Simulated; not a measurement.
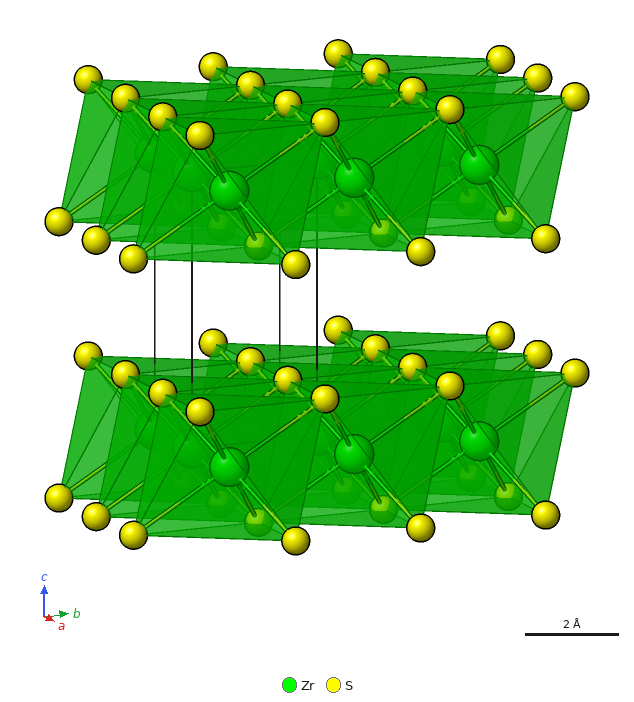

The starting structure (polyhedral view of the cell of the calculation, repeated 2 × 2 × 1, seen slightly off an axis; polyhedra are completed across the faces of the cell).

Run report: ZrS2, geometry relaxation

- system: ZrS2 (P-3m1, 3 atoms in the cell)
- method: DFT PBE+D3(BJ), scalar-relativistic, plane waves, PAW, no spin polarisation

The structure derives from a Materials Project entry. It belongs to a series of runs on one base structure; here: the database's cell, atoms relaxed.

Output
```
Warning: output.stress: scf.convergence.dr2_threshold = 1e-7 eV (the SCF's general default) is looser than the 3e-10 eV advised for a printed stress (1e-10 eV for each atom of the cell: 3). What an SCF threshold leaves in a stress goes as its square root, and in the free energy as the threshold itself, and one threshold admits the most on a small cell: of the crystals measured, under no hybrid functional and no lock of the moments, on runs that ended without the residual-converged pass, on stresses that held no estimate of that error, the worst erred by over 100 MPa in a component at 1e-7 eV an atom and by under 5 at 1e-10. Every solve of this run answers to scf.convergence.dr2_threshold, and the tensor of one is reported: a single SCF on the reported geometry and on this run's grids (its basis.xc_grid and basis.ecutrho_ratio typed), with scf.convergence.dr2_threshold at 3e-10 eV or tighter, prints it and tightens no other solve. Else set scf.convergence.dr2_threshold to 3e-10 eV or tighter. The threshold is an SCF's pass mark: one that does not reach it within its budget of iterations ends unconverged, or closes short of it on a stop that the run arms, and scf.convergence.dr2_threshold's page says what that costs each kind of run
Engine: dft, aarch64-unknown-linux-gnu
Pseudopotentials: kind: paw
Pseudopotential: Zr, paw, valence charge 12, recommended cutoff 420 eV (normal), Zr.paw
Pseudopotential: S, paw, valence charge 6, recommended cutoff 420 eV (normal), S.paw
Functional definition: PBE
  parameter kappa = 0.804
  parameter beta = 0.06672455060314922
  exchange = pbe_x(kappa = kappa, mu = beta*pi^2/3)
  correlation = pbe_c(beta = beta)
Crystal: 3 atoms, lattice volume = 71.289 Å³
Basis set: ecut = 420 eV, 1389 PW (Γ), exchange–correlation on 50×50×90 points (8 copies of the dense FFT grid, shifted against one another)
Bands: 16, of which v1, the nominal top of the filled ones, is band 12 counted from 1 (11 counted from 0)
Symmetry: 12 space group operations
Space group: P-3m1 (ITA 164), of the structure as read, at distance tolerance 4.1e-5 Å
k-points: 62 of 486
Non-local potential: Zr, projectors of the file, l = 0: 3, l = 1: 2, l = 2: 2, l = 3: 2
Non-local potential: S, projectors of the file, l = 0: 2, l = 1: 2, l = 2: 2
PAW form: soft (Blöchl's): semilocal exchange-correlation on the pseudo side does not see the compensation charge
PAW one-centre angular grid: Zr, 590 points (default); XC on 64 Gauss nodes
PAW one-centre angular grid: S, 110 points (default); XC on 64 Gauss nodes
Initial density: superposition of atomic densities (neutral atoms: chi_scale 0, normalization atom), corrected by the library's trained network
Initial wavefunctions: pseudopotential atomic-orbital guess
Functional: x = pbe(κ = 0.804, μ = 0.2195149727645171), c = pbe(β = 0.06672455060314922)
SCF iter   1: F=—  HF=-5993.628589 eV  |F-HF|=—  |Δ(HF+E_count)|=         —  Δρ=1.27e-3  dr2=1.77e-3  ethr=1.77e-3  ⟨swp⟩=6.0  Hψ=5602  notcnv=0
preconditioner: auto → Resta (q_TF=auto, 2.276 Å⁻¹)  ε∞=6.2  [insulator: Δε(μ)=1.052 eV  Ē_g=7.721 eV  σ=0.020 eV  W_gap=1.00  n_scr=22 (ndim 8)  ℏωp=17.6 eV  f_vac=0.029  D(μ)=0.00/eV (n_scr^D=0)  ε∞_Penn≈6.2]
SCF iter   2: F=—  HF=-5993.627911 eV  |F-HF|=—  |Δ(HF+E_count)|=   6.78e-4  Δρ=6.57e-4  dr2=3.43e-4  ethr=7.36e-6  ⟨swp⟩=2.2  Hψ=2096  notcnv=0
SCF iter   3: F=—  HF=-5993.628119 eV  |F-HF|=—  |Δ(HF+E_count)|=   2.08e-4  Δρ=1.77e-4  dr2=2.36e-5  ethr=1.43e-6  ⟨swp⟩=2.0  Hψ=1388  notcnv=0
SCF iter   4: F=—  HF=-5993.628143 eV  |F-HF|=—  |Δ(HF+E_count)|=   2.42e-5  Δρ=5.69e-5  dr2=3.40e-6  ethr=9.84e-8  ⟨swp⟩=2.1  Hψ=1387  notcnv=0
iter 5 did not close the SCF: its close was put off for the readings that it lacked (scf_convergence_deferred on its scf_iter line)
SCF iter   5: F=-5993.628146 eV  HF=-5993.628146 eV  |F-HF|=1.06e-7  |Δ(HF+E_count)|=   3.03e-6  Δρ=1.28e-5  dr2=2.22e-7  ethr=1.42e-8  ⟨swp⟩=2.0  Hψ=1429  notcnv=0
SCF iter   6: F=-5993.628146 eV  HF=-5993.628146 eV  |F-HF|=6.80e-9  |Δ(HF+E_count)|=   1.96e-7  Δρ=4.80e-6  dr2=3.59e-8  ethr=9.26e-10  ⟨swp⟩=7.0  Hψ=6274  notcnv=0
SCF 1 converged in 6 iterations: F = -5993.628146 eV  dr2 = 3.59e-8
  greatest PAW one-centre occupation: 0.995 electrons in one spin orbital (limit 2), on the Zr atom at site 0 (counted from 0), in its partial waves of l = 0
relax step   1: F+E_penalty+E_count = -5993.62814631 eV  Δ(F+E_penalty+E_count) = +0.000e0 eV  max|allowed force component| = 5.732e-2 eV/Å  Δτ_max = 0.0000 Å  (6 SCF iters, dr2 threshold 2.50e-6 eV, accepted)
Initial density: handed on by an earlier stage of this run
Initial wavefunctions: those handed on with the density
iter 1 solved again at ethr=6.51e-7 eV; its pass at ethr=3.10e-3 eV (dr2=1.56e-4 eV) is discarded
SCF iter   1: F=—  HF=-5993.627995 eV  |F-HF|=—  |Δ(HF+E_count)|=         —  Δρ=3.81e-4  dr2=1.63e-4  ethr=6.51e-7  ⟨swp⟩=2.0  Hψ=4094  notcnv=0
preconditioner: auto → Resta (q_TF=auto, 2.276 Å⁻¹)  ε∞=6.2  [insulator: Δε(μ)=1.031 eV  Ē_g=7.705 eV  σ=0.020 eV  W_gap=1.00  n_scr=22 (ndim 8)  ℏωp=17.6 eV  f_vac=0.028  D(μ)=0.00/eV (n_scr^D=0)  ε∞_Penn≈6.2]
SCF iter   2: F=—  HF=-5993.627984 eV  |F-HF|=—  |Δ(HF+E_count)|=   1.09e-5  Δρ=1.97e-4  dr2=3.16e-5  ethr=6.51e-7  ⟨swp⟩=2.5  Hψ=1246  notcnv=0
SCF iter   3: F=—  HF=-5993.627978 eV  |F-HF|=—  |Δ(HF+E_count)|=   5.72e-6  Δρ=7.92e-5  dr2=6.67e-6  ethr=1.32e-7  ⟨swp⟩=2.3  Hψ=1493  notcnv=0
SCF iter   4: F=—  HF=-5993.627978 eV  |F-HF|=—  |Δ(HF+E_count)|=   4.14e-7  Δρ=1.79e-5  dr2=3.54e-7  ethr=2.78e-8  ⟨swp⟩=2.8  Hψ=1654  notcnv=0
SCF iter   5: F=-5993.627978 eV  HF=-5993.627978 eV  |F-HF|=1.10e-8  |Δ(HF+E_count)|=   1.72e-7  Δρ=3.25e-6  dr2=9.39e-9  ethr=8.56e-10  ⟨swp⟩=9.4  Hψ=6377  notcnv=0
SCF 2 converged in 5 iterations: F = -5993.627978 eV  dr2 = 9.39e-9
relax step   2: F+E_penalty+E_count = -5993.62797778 eV  Δ(F+E_penalty+E_count) = +1.685e-4 eV  max|allowed force component| = 7.154e-2 eV/Å  Δτ_max = 0.0117 Å  (5 SCF iters, dr2 threshold 2.05e-7 eV, rejected (line search))
SCF iter   1: F=—  HF=-5993.628186 eV  |F-HF|=—  |Δ(HF+E_count)|=         —  Δρ=3.78e-4  dr2=1.56e-4  ethr=6.79e-6  ⟨swp⟩=3.5  Hψ=3277  notcnv=0
preconditioner: auto → Resta (q_TF=auto, 2.276 Å⁻¹)  ε∞=6.2  [insulator: Δε(μ)=1.057 eV  Ē_g=7.724 eV  σ=0.020 eV  W_gap=1.00  n_scr=22 (ndim 8)  ℏωp=17.6 eV  f_vac=0.030  D(μ)=0.00/eV (n_scr^D=0)  ε∞_Penn≈6.2]
SCF iter   2: F=—  HF=-5993.628159 eV  |F-HF|=—  |Δ(HF+E_count)|=   2.67e-5  Δρ=1.98e-4  dr2=3.22e-5  ethr=6.49e-7  ⟨swp⟩=1.0  Hψ=1488  notcnv=0
SCF iter   3: F=—  HF=-5993.628146 eV  |F-HF|=—  |Δ(HF+E_count)|=   1.29e-5  Δρ=7.29e-5  dr2=5.51e-6  ethr=1.34e-7  ⟨swp⟩=2.2  Hψ=1491  notcnv=0
SCF iter   4: F=—  HF=-5993.628146 eV  |F-HF|=—  |Δ(HF+E_count)|=   2.89e-7  Δρ=1.75e-5  dr2=3.45e-7  ethr=2.30e-8  ⟨swp⟩=2.8  Hψ=1672  notcnv=0
SCF iter   5: F=-5993.628146 eV  HF=-5993.628146 eV  |F-HF|=1.15e-8  |Δ(HF+E_count)|=   1.57e-7  Δρ=3.20e-6  dr2=8.53e-9  ethr=4.17e-10  ⟨swp⟩=9.0  Hψ=6222  notcnv=0
SCF 3 converged in 5 iterations: F = -5993.628146 eV  dr2 = 8.53e-9
relax step   3: F+E_penalty+E_count = -5993.62814633 eV  Δ(F+E_penalty+E_count) = -2.224e-8 eV  max|allowed force component| = 5.730e-2 eV/Å  Δτ_max = 0.0000 Å  (5 SCF iters, accepted)
SCF iter   1: F=—  HF=-5993.627995 eV  |F-HF|=—  |Δ(HF+E_count)|=         —  Δρ=3.80e-4  dr2=1.61e-4  ethr=6.49e-6  ⟨swp⟩=3.8  Hψ=3435  notcnv=0
SCF iter   2: F=—  HF=-5993.627985 eV  |F-HF|=—  |Δ(HF+E_count)|=   1.00e-5  Δρ=1.97e-4  dr2=3.15e-5  ethr=6.70e-7  ⟨swp⟩=1.0  Hψ=1488  notcnv=0
SCF iter   3: F=—  HF=-5993.627979 eV  |F-HF|=—  |Δ(HF+E_count)|=   5.80e-6  Δρ=7.85e-5  dr2=6.39e-6  ethr=1.31e-7  ⟨swp⟩=2.1  Hψ=1491  notcnv=0
SCF iter   4: F=—  HF=-5993.627978 eV  |F-HF|=—  |Δ(HF+E_count)|=   4.31e-7  Δρ=1.80e-5  dr2=3.34e-7  ethr=2.66e-8  ⟨swp⟩=2.7  Hψ=1661  notcnv=0
SCF iter   5: F=-5993.627978 eV  HF=-5993.627978 eV  |F-HF|=1.04e-8  |Δ(HF+E_count)|=   1.72e-7  Δρ=3.18e-6  dr2=9.81e-9  ethr=8.55e-10  ⟨swp⟩=9.1  Hψ=6156  notcnv=0
SCF 4 converged in 5 iterations: F = -5993.627978 eV  dr2 = 9.81e-9
relax step   4: F+E_penalty+E_count = -5993.62797846 eV  Δ(F+E_penalty+E_count) = +1.679e-4 eV  max|allowed force component| = 7.149e-2 eV/Å  Δτ_max = 0.0117 Å  (5 SCF iters, dr2 threshold 2.05e-7 eV, rejected (line search))
SCF iter   1: F=—  HF=-5993.628449 eV  |F-HF|=—  |Δ(HF+E_count)|=         —  Δρ=2.12e-4  dr2=4.90e-5  ethr=2.10e-6  ⟨swp⟩=3.5  Hψ=3117  notcnv=0
preconditioner: auto → Resta (q_TF=auto, 2.276 Å⁻¹)  ε∞=6.2  [insulator: Δε(μ)=1.045 eV  Ē_g=7.714 eV  σ=0.020 eV  W_gap=1.00  n_scr=22 (ndim 8)  ℏωp=17.6 eV  f_vac=0.029  D(μ)=0.00/eV (n_scr^D=0)  ε∞_Penn≈6.2]
SCF iter   2: F=—  HF=-5993.628445 eV  |F-HF|=—  |Δ(HF+E_count)|=   4.56e-6  Δρ=1.11e-4  dr2=1.01e-5  ethr=2.04e-7  ⟨swp⟩=1.0  Hψ=1488  notcnv=0
SCF iter   3: F=—  HF=-5993.628443 eV  |F-HF|=—  |Δ(HF+E_count)|=   1.91e-6  Δρ=4.13e-5  dr2=1.77e-6  ethr=4.19e-8  ⟨swp⟩=2.1  Hψ=1491  notcnv=0
SCF iter   4: F=—  HF=-5993.628443 eV  |F-HF|=—  |Δ(HF+E_count)|=   1.10e-7  Δρ=9.84e-6  dr2=1.06e-7  ethr=7.38e-9  ⟨swp⟩=2.8  Hψ=1673  notcnv=0
SCF iter   5: F=-5993.628443 eV  HF=-5993.628443 eV  |F-HF|=3.61e-9  |Δ(HF+E_count)|=   4.85e-8  Δρ=1.78e-6  dr2=2.61e-9  ethr=4.17e-10  ⟨swp⟩=8.0  Hψ=5679  notcnv=0
SCF 5 converged in 5 iterations: F = -5993.628443 eV  dr2 = 2.61e-9
relax step   5: F+E_penalty+E_count = -5993.62844260 eV  Δ(F+E_penalty+E_count) = -2.963e-4 eV  max|allowed force component| = 4.544e-4 eV/Å  Δτ_max = 0.0051 Å  (5 SCF iters, accepted)
```

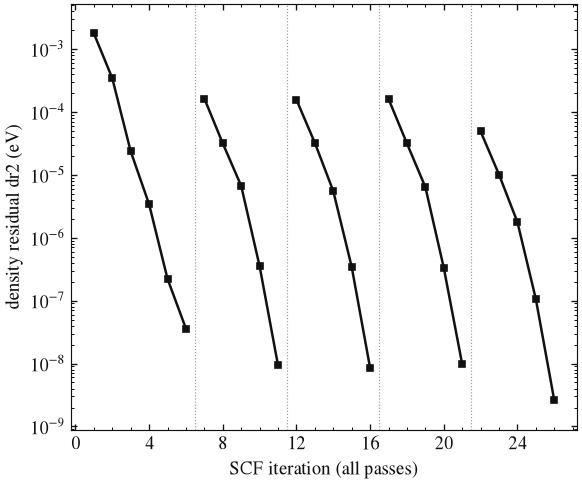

Convergence of the self-consistent field: density residual dr2 against the SCF iteration. The dotted lines part the SCF passes of the relaxation: geometry steps, rejected trials and re-solves on a re-selected basis. The 5 passes take 5 to 6 iterations each, 26 in all.

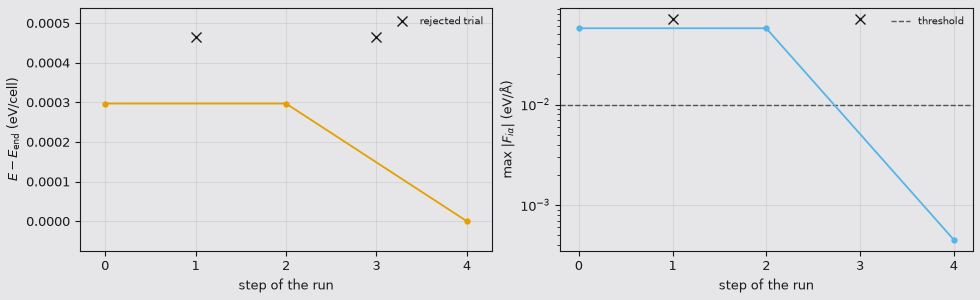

Progress of the relaxation, step by step (the first geometry is step 0 here and step 1 in the log). The largest moves, 0.005 Å, are those of S2 and S3. Zr stays in place. The cell doesn't change. The space group stays P-3m1 (No. 164). After 4 geometry steps the energy has fallen by 0.3 meV per cell of the calculation. Largest force component: 0.057 eV/Å at the start, 0.00045 eV/Å at the end. The line search rejected the trial steps at points 1, 3 (counted from 0) and went back. (Atoms are counted from 1 in the order of the input.)

```
SCF converged after 5 iterations
Free energy (F): -5993.628443 eV
Harris-Foulkes:  -5993.628443 eV  (|F-HF|=3.61e-9)
Internal energy: -5993.628443 eV  (E = F + TS)
E sigma→0 (E₀):  -5993.628443 eV
Fermi energy:    6.960416 eV
--- Per-component energies (eV) ---
  E_band       = -178.884101
  E_kinetic    = 545.806632
  E_local      = -1380.631893  (includes V_loc(G=0)·N_el)
  E_nonlocal   = 134.534077
  E_hartree    = 488.548144
  E_xc         = -356.560640
  E_vxc        = -366.539057  (∫ρ·V_xc dr)
  E_paw        = -4153.783188  (= ΣΔE_a)
  E_vpaw       = -89.150518  (= ΣTr[D̂ρ^β])
  E_aug_tail   = 0.000027  (compensation charges beyond the density's cutoff)
  E_ewald      = -1270.550216
  E_disp       = -0.991385  (pairwise vdW)
  E_smearing   = -0.000000  (= −TS)
  E_closure    = -0.000000  (closes the sum)
  Σ components = -5993.628443   (vs F -5993.628443, Δ=0.00e0)
--- Forces (eV/Å), atoms counted from 1 ---
  atom   1  Zr     0.00000000     0.00000000     0.00000000
  atom   2  S      0.00000000     0.00000000    -0.00045440
  atom   3  S      0.00000000    -0.00000000     0.00045440
  max |Σ_I F_I| component: 2.63e-31 eV/Å
--- Stress (GPa, compression-positive) ---
       -2.474127      -0.000000       0.000000
        0.000000      -2.474127       0.000000
        0.000000       0.000000      -1.558145
  P = ⅓ Tr σ = -2.1688 GPa (-21.688 kbar)
--- Band table (eV; the first three rows and the last of 62) ---
  k-point 0: bands = ["-42.5525", "-20.6075", "-20.4621", "-20.4621", "-6.1277", "-4.7401", "2.2367", "3.6860", "3.6860", "6.3493", "6.3493", "6.3914", "8.0267", "8.0267", "8.8494", "11.4101"]
  k-point 1: bands = ["-42.5525", "-20.6076", "-20.4621", "-20.4621", "-6.0876", "-4.8057", "2.4063", "3.6928", "3.6928", "6.0187", "6.3242", "6.3242", "8.0203", "8.0203", "8.9722", "11.4792"]
  k-point 2: bands = ["-42.5525", "-20.6077", "-20.4621", "-20.4621", "-5.9943", "-4.9486", "2.8299", "3.7069", "3.7069", "5.2853", "6.2747", "6.2747", "8.0073", "8.0073", "9.1216", "11.6234"]
  k-point 61: bands = ["-42.5330", "-20.6303", "-20.6303", "-20.5472", "-4.8967", "-4.8967", "3.0576", "3.0576", "3.4114", "4.5865", "4.6919", "4.6919", "8.7375", "9.3586", "9.3586", "11.9318"]
--- Relaxed structure (5 steps of the walk, 3 accepted, 0 SCFs on fresh bases) ---
  F+E_penalty+E_count = -5993.62844260 eV   max|allowed force component| = 4.544e-4 eV/Å
  atoms:
    - { symbol: Zr, position: [-7.321437438182434e-36, -1.4642874876364868e-35, -4.7859111686687104e-20] }
    - { symbol: S, position: [0.6666666666666666, 0.3333333333333333, 0.7612401366712789] }
    - { symbol: S, position: [0.3333333333333333, 0.6666666666666666, 0.23875986332872098] }
```

Trajectory as extended XYZ (Å, eV, eV/Å), 5 frames, from step=1 to step=5
```
3
Lattice="3.6914 0.0000 0.0000 -1.8457 3.1968 0.0000 0.0000 0.0000 6.0411" Properties=species:S:1:pos:R:3:forces:R:3 step=1 energy=-5993.62815
Zr    0.0000    0.0000    0.0000    0.0000   0.0000   0.0000
S     1.8457    1.0656    4.6038    0.0000   0.0000  -0.0573
S     0.0000    2.1312    1.4372    0.0000   0.0000   0.0573
3
Lattice="3.6914 0.0000 0.0000 -1.8457 3.1968 0.0000 0.0000 0.0000 6.0411" Properties=species:S:1:pos:R:3:forces:R:3 step=2 energy=-5993.62798 accepted=F
Zr    0.0000    0.0000    0.0000    0.0000   0.0000   0.0000
S     1.8457    1.0656    4.5922    0.0000   0.0000   0.0715
S     0.0000    2.1312    1.4489    0.0000   0.0000  -0.0715
3
Lattice="3.6914 0.0000 0.0000 -1.8457 3.1968 0.0000 0.0000 0.0000 6.0411" Properties=species:S:1:pos:R:3:forces:R:3 step=3 energy=-5993.62815
Zr    0.0000    0.0000    0.0000    0.0000   0.0000   0.0000
S     1.8457    1.0656    4.6038    0.0000   0.0000  -0.0573
S     0.0000    2.1312    1.4372    0.0000   0.0000   0.0573
3
Lattice="3.6914 0.0000 0.0000 -1.8457 3.1968 0.0000 0.0000 0.0000 6.0411" Properties=species:S:1:pos:R:3:forces:R:3 step=4 energy=-5993.62798 accepted=F
Zr    0.0000    0.0000    0.0000    0.0000   0.0000   0.0000
S     1.8457    1.0656    4.5922    0.0000   0.0000   0.0715
S     0.0000    2.1312    1.4489    0.0000   0.0000  -0.0715
3
Lattice="3.6914 0.0000 0.0000 -1.8457 3.1968 0.0000 0.0000 0.0000 6.0411" Properties=species:S:1:pos:R:3:forces:R:3 step=5 energy=-5993.62844
Zr    0.0000    0.0000    0.0000    0.0000   0.0000   0.0000
S     1.8457    1.0656    4.5987    0.0000   0.0000  -0.0005
S     0.0000    2.1312    1.4424    0.0000   0.0000   0.0005
```

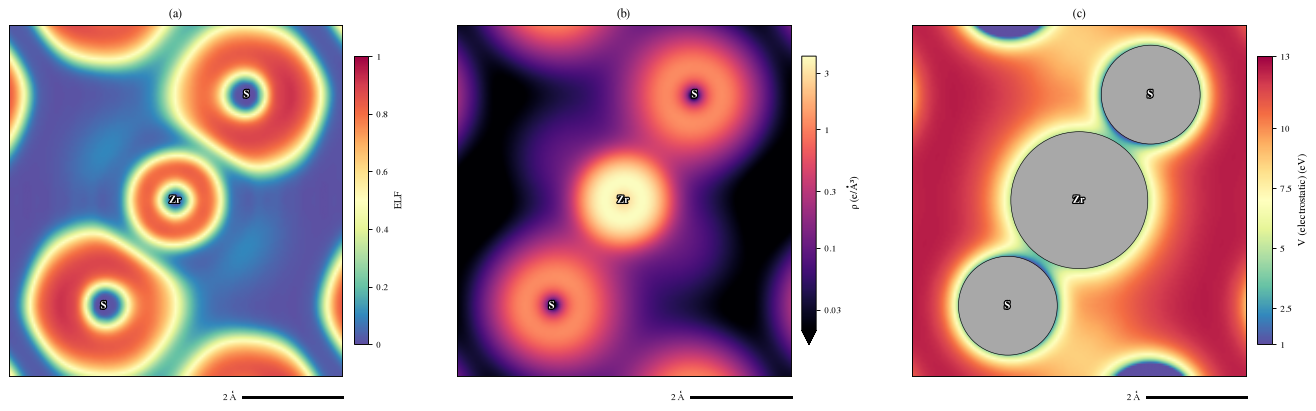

(a) electron localisation function; (b) valence pseudo-density; (c) electrostatic potential (local pseudopotential plus Hartree) felt by an electron on the (110) plane of the conventional cell. Grey discs, where drawn, cover atomic cores. The section cuts through Zr and S sites. Zr–S (2.57 Å): ρ at the midpoint is about 0.43 e/Å³; the ELF is about 0.40 at the midpoint. Away from the nuclei the density in this plane falls to 0.008 e/Å³ at its lowest. The strong features right at Zr lie inside the PAW spheres (semicore, d or f shells) and say nothing about bonding. Outside the cores the potential energy rises away from the atoms and is highest about 2.1 Å from the nearest atoms; outside the discs it spans about 11 eV, and its zero is arbitrary. The plotted fields are those of the smooth pseudo-waves, so they aren't physical inside the PAW spheres.

The run was set up as follows.

Input
```yaml
crystal:
  lattice:
    - [3.6913825498, 0.0, 0.0]
    - [-1.8456912749, 3.1968310632, 0.0]
    - [0.0, 0.0, 6.04107701]
  atoms:
    - { symbol: Zr, position: [0.0, 0.0, 0.0] }
    - { symbol: S, position: [0.66666667, 0.33333333, 0.76209003] }
    - { symbol: S, position: [0.33333333, 0.66666667, 0.23790997] }
basis:
  ecutwfc: 420
kpoints:
  mp_grid: { grid: [9, 9, 6] }
hamiltonian:
  xc: pbe
  dispersion: d3bj
scf:
  occupations: { method: gaussian, width: 0.02 }
output:
  forces: true
  stress: true
  eigenvalues: true
  write_density: true
  write_potential: true
  elf: true
  volumetric_format: npy
relax:
  adjacent_minimum: "off"
  f_tol: 0.01
  max_steps: 40
```

Command:
```bash
dft run input.yaml --threads 1 --pin off --max-ram 2560MiB --backend cpu --events-out ev --progress --plain --runs-dir out
```

Results in brief

- outcome: converged
- space group (tolerance 0.01 Å): P-3m1 (164)
- electrons treated: 24
- free energy: −5993.6284 eV
- Fermi energy: 6.960 eV
- gap on the k-point mesh: 1.05 eV
- pressure: −2.17 GPa
- final volume: 71.29 Å³
- largest force (length of the vector) at the end: under 0.001 eV/Å
- final cell: a = 3.691 Å, b = 3.691 Å, c = 6.041 Å, α = 90.00°, β = 90.00°, γ = 120.00°
- hardware: 1 thread of Arm Neoverse V1, 24 GiB of memory available, shared host
- wall time: 22 s
- peak memory: 0.37 GiB

The program warns: the SCF threshold is looser than advised for the printed stress.
